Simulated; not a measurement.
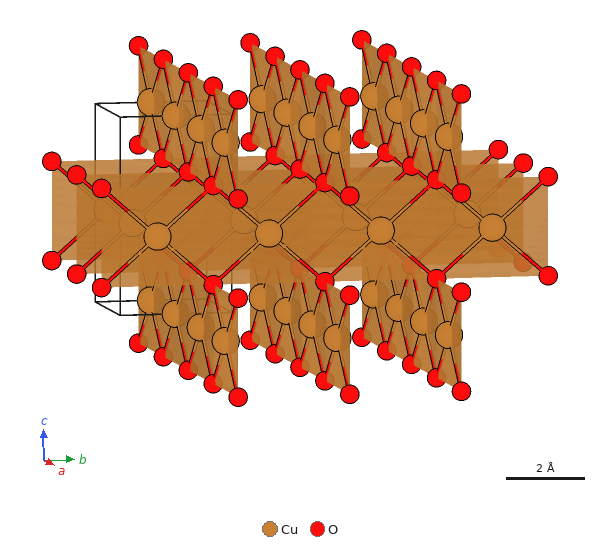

Fig. 1: The structure (polyhedral view of the cell of the calculation, repeated 3 × 3 × 1, seen slightly off an axis; polyhedra are completed across the faces of the cell).

# CuO: single-point calculation

System: CuO (4 atoms in the cell).
Method: DFT, PBE, plane waves, PAW, no spin polarisation.

The structure derives from an entry of the Crystallography Open Database.

Output
```
Engine: dft, x86_64-unknown-linux-gnu
Pseudopotentials: kind: paw
Pseudopotential: Cu, paw, valence charge 19, recommended cutoff 420 eV (normal), Cu.paw
Pseudopotential: O, paw, valence charge 6, recommended cutoff 420 eV (normal), O.paw
Functional definition: PBE
  parameter kappa = 0.804
  parameter beta = 0.06672455060314922
  exchange = pbe_x(kappa = kappa, mu = beta*pi^2/3)
  correlation = pbe_c(beta = beta)
Crystal: 4 atoms, lattice volume = 44.790 Å³
Basis set: ecut = 420 eV, 845 PW (Γ), exchange–correlation on 40×40×72 points (8 copies of the dense FFT grid, shifted against one another)
Bands: 30, of which v1, the nominal top of the filled ones, is band 25 counted from 1 (24 counted from 0)
Symmetry: 4 space group operations
Space group: C2/c (ITA 15), of the structure as read, at distance tolerance 3.6e-5 Å
k-points: 429 of 1568
Non-local potential: Cu, projectors of the file, l = 0: 3, l = 1: 2, l = 2: 3, l = 3: 1
Non-local potential: O, projectors of the file, l = 0: 2, l = 1: 2, l = 2: 1
PAW form: soft (Blöchl's): semilocal exchange-correlation on the pseudo side does not see the compensation charge
PAW one-centre angular grid: Cu, 590 points (default); XC on 64 Gauss nodes
PAW one-centre angular grid: O, 110 points (default); XC on 64 Gauss nodes
Initial density: superposition of atomic densities (neutral atoms: chi_scale 0, normalization atom), corrected by the library's trained network
Initial wavefunctions: pseudopotential atomic-orbital guess
Functional: x = pbe(κ = 0.804, μ = 0.2195149727645171), c = pbe(β = 0.06672455060314922)
SCF iter   1: F=—  HF=-14382.564921 eV  |F-HF|=—  |Δ(HF+E_count)|=         —  Δρ=5.64e-3  dr2=4.69e-3  ethr=1.77e-3  ⟨swp⟩=5.0  Hψ=45456  notcnv=0
preconditioner: auto → LDOS  [metal: Δε(μ)=0.002 eV  Ē_g=11.048 eV  σ=0.100 eV  W_gap=0.01  n_scr=16 (ndim 8)  ℏωp=32.4 eV  f_vac=0.049  D(μ)=2.80/eV (n_scr^D=36)  β→1.0]
SCF iter   2: F=—  HF=-14382.564432 eV  |F-HF|=—  |Δ(HF+E_count)|=   4.89e-4  S|Δr|=    0.00e0  Δρ=1.67e-3  dr2=5.18e-4  ethr=9.39e-6  ⟨swp⟩=2.0  Hψ=22936  notcnv=0
SCF iter   3: F=—  HF=-14382.564345 eV  |F-HF|=—  |Δ(HF+E_count)|=   8.69e-5  S|Δr|=    0.00e0  Δρ=5.68e-4  dr2=1.01e-4  ethr=1.04e-6  ⟨swp⟩=2.0  Hψ=19987  notcnv=0
SCF iter   4: F=—  HF=-14382.564347 eV  |F-HF|=—  |Δ(HF+E_count)|=   1.87e-6  S|Δr|=    0.00e0  Δρ=6.83e-4  dr2=1.29e-4  ethr=2.01e-7  ⟨swp⟩=2.0  Hψ=23400  notcnv=0
SCF iter   5: F=—  HF=-14382.564319 eV  |F-HF|=—  |Δ(HF+E_count)|=   2.78e-5  S|Δr|=    0.00e0  Δρ=1.96e-4  dr2=9.59e-6  ethr=2.01e-7  ⟨swp⟩=2.0  Hψ=16534  notcnv=0
SCF iter   6: F=—  HF=-14382.564188 eV  |F-HF|=—  |Δ(HF+E_count)|=   1.31e-4  S|Δr|=    0.00e0  Δρ=6.52e-5  dr2=1.45e-6  ethr=1.92e-8  ⟨swp⟩=2.6  Hψ=19344  notcnv=0
SCF iter   7: F=-14382.564188 eV  HF=-14382.564188 eV  |F-HF|=1.21e-8  |Δ(HF+E_count)|=   2.32e-7  S|Δr|=    0.00e0  Δρ=8.33e-6  dr2=1.99e-8  ethr=2.00e-10  ⟨swp⟩=4.3  Hψ=54155  notcnv=0
SCF 1 converged in 7 iterations: F = -14382.564188 eV  dr2 = 1.99e-8
  greatest PAW one-centre occupation: 1.000 electrons in one spin orbital (limit 2), on the Cu atom at site 1 (counted from 0), in its partial waves of l = 0
```

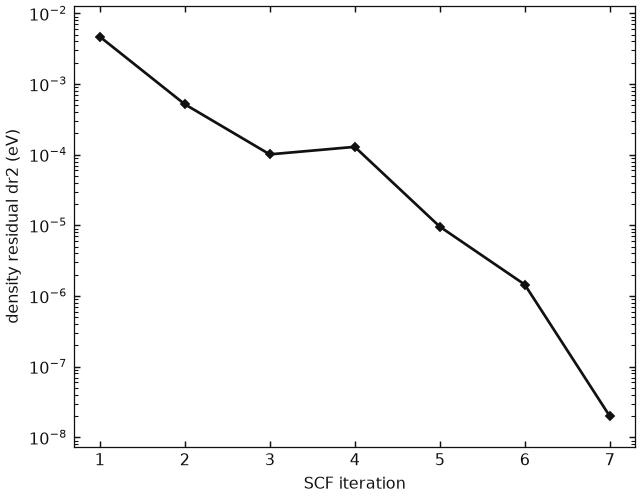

Fig. 2: Convergence of the self-consistent field: density residual dr2 against the SCF iteration. The residual falls almost steadily, with no more than small rises.

```
SCF converged after 7 iterations
Stability not checked: this state was not tested for a lower state beside it, because cold or Methfessel-Paxton smearing, or corrected tetrahedra, fill the levels in a way that the test cannot read (fill_not_monotonic; see scf.lower_state_search)
Free energy (F): -14382.564188 eV
Harris-Foulkes:  -14382.564188 eV  (|F-HF|=1.21e-8)
Internal energy: -14382.561852 eV  (E = F + TS)
E sigma→0 (E₀):  -14382.563409 eV
Entropy (-TS):   -0.002336 eV (-0.584 meV/atom)
Fermi energy:    10.702628 eV
--- Per-component energies (eV) ---
  E_band       = -934.350633
  E_kinetic    = 941.019196
  E_local      = -10195.983618  (includes V_loc(G=0)·N_el)
  E_nonlocal   = 876.026336
  E_hartree    = 4413.012782
  E_xc         = -323.249192
  E_vxc        = -414.860283  (∫ρ·V_xc dr)
  E_paw        = -3637.439228  (= ΣΔE_a)
  E_vpaw       = -966.571692  (= ΣTr[D̂ρ^β])
  E_aug_tail   = 0.005528  (compensation charges beyond the density's cutoff)
  E_ewald      = -6455.953655
  E_smearing   = -0.002336  (= −TS)
  E_closure    = 0.000000  (closes the sum)
  Σ components = -14382.564188   (vs F -14382.564188, Δ=0.00e0)
--- Forces (eV/Å), atoms counted from 1 ---
  atom   1  Cu     0.00000000     0.00000000    -0.00000000
  atom   2  Cu     0.00000000     0.00000000     0.00000000
  atom   3  O     -0.00000000     0.00021279     0.00000000
  atom   4  O      0.00000000    -0.00021279    -0.00000000
  max |Σ_I F_I| component: 1.89e-29 eV/Å
--- Stress (GPa, compression-positive) ---
       -0.020740      -0.000000       0.001290
       -0.000000       0.021070       0.000000
        0.001290       0.000000      -0.011656
  P = ⅓ Tr σ = -0.0038 GPa (-0.038 kbar)
--- Band table (eV; the first three rows and the last of 429) ---
  k-point 0: bands = ["-102.0044", "-102.0041", "-59.4985", "-59.4985", "-59.4649", "-59.4595", "-59.1611", "-59.1611", "-9.0824", "-7.7788", "2.6267", "5.2863", "5.2915", "6.9958", "7.2237", "7.2241", "7.4453", "7.7398", "8.2321", "8.3228", "8.3249", "8.3416", "8.4320", "8.8010", "11.3508", "11.3569", "12.0363", "16.7184", "17.8995", "23.7919"]
  k-point 1: bands = ["-102.0044", "-102.0041", "-59.4985", "-59.4985", "-59.4647", "-59.4598", "-59.1611", "-59.1611", "-9.0410", "-7.8396", "2.7802", "5.2916", "5.2965", "6.9899", "7.1444", "7.1445", "7.4279", "7.4459", "8.2883", "8.3450", "8.4285", "8.4496", "8.4519", "8.7626", "11.2839", "11.2898", "12.2589", "16.2171", "18.5351", "23.8425"]
  k-point 2: bands = ["-102.0043", "-102.0041", "-59.4985", "-59.4985", "-59.4641", "-59.4603", "-59.1611", "-59.1611", "-8.9204", "-8.0062", "3.2199", "5.3048", "5.3087", "6.5481", "6.9923", "6.9924", "7.1879", "7.4420", "8.3342", "8.3548", "8.4187", "8.6618", "8.7310", "8.7335", "11.1068", "11.1119", "12.7900", "15.4792", "19.6526", "23.9982"]
  k-point 428: bands = ["-102.0032", "-102.0032", "-59.5089", "-59.5089", "-59.4603", "-59.4603", "-59.1693", "-59.1693", "-7.7563", "-7.7563", "4.8874", "4.8874", "5.0146", "5.0146", "5.3227", "5.3227", "7.8304", "7.8304", "8.3583", "8.3583", "8.8023", "8.8023", "9.2843", "9.2843", "10.1752", "10.1752", "14.6471", "14.6471", "20.9829", "20.9829"]
```

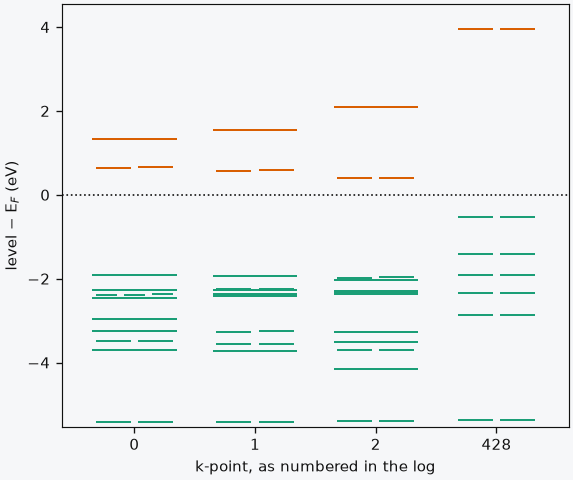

Fig. 3: Kohn–Sham levels near the Fermi level (dotted) at the few k-points that the log prints; levels within 0.02 eV of each other stand side by side. The system is metallic on the full mesh.

This output came from the following input.

Input
```yaml
crystal:
  lattice:
    - [2.0814198443, -2.082418997, 0.1629647992]
    - [2.0814198443, 2.082418997, 0.1629647992]
    - [-0.4035310904, 0.0, 5.1352739957]
  atoms:
    - { symbol: Cu, position: [0.0, 0.5, 0.0] }
    - { symbol: Cu, position: [0.5, 0.0, 0.5] }
    - { symbol: O, position: [0.5000828534, 0.4999171466, 0.25] }
    - { symbol: O, position: [0.4999171466, 0.5000828534, 0.75] }
basis:
  ecutwfc: 420
kpoints:
  mp_grid: { grid: [14, 14, 8] }
hamiltonian:
  xc: pbe
scf:
  occupations: { method: cold, width: 0.1 }
output:
  forces: true
  eigenvalues: true
  stress: true
```

Launched with:
```bash
dft run input.yaml --threads 1 --pin off --max-ram 2560MiB --backend cpu --events-out ev --progress --plain --runs-dir out
```

Summary

```json
{"quantity": "outcome", "value": "converged"}
{"quantity": "space group (tolerance 0.01 Å)", "value": "Cccm (66)"}
{"quantity": "electrons treated", "value": "50"}
{"quantity": "free energy", "value": "−14382.5642 eV"}
{"quantity": "Fermi energy", "value": "10.703 eV"}
{"quantity": "gap on the k-point mesh", "value": "none (metallic)"}
{"quantity": "pressure", "value": "0.00 GPa"}
{"quantity": "largest force (length of the vector)", "value": "under 0.001 eV/Å"}
{"quantity": "hardware", "value": "1 thread of Intel Xeon @ 2.50GHz (Skylake/Cascade Lake), 192 GiB of memory available, shared host"}
{"quantity": "wall time", "value": "38 s"}
{"quantity": "peak memory", "value": "0.69 GiB"}
```

Remarks

Settings noted for this run: scf.occupations.method set to cold (from gaussian). The run has no spin polarisation, so a magnetic state may lie lower.
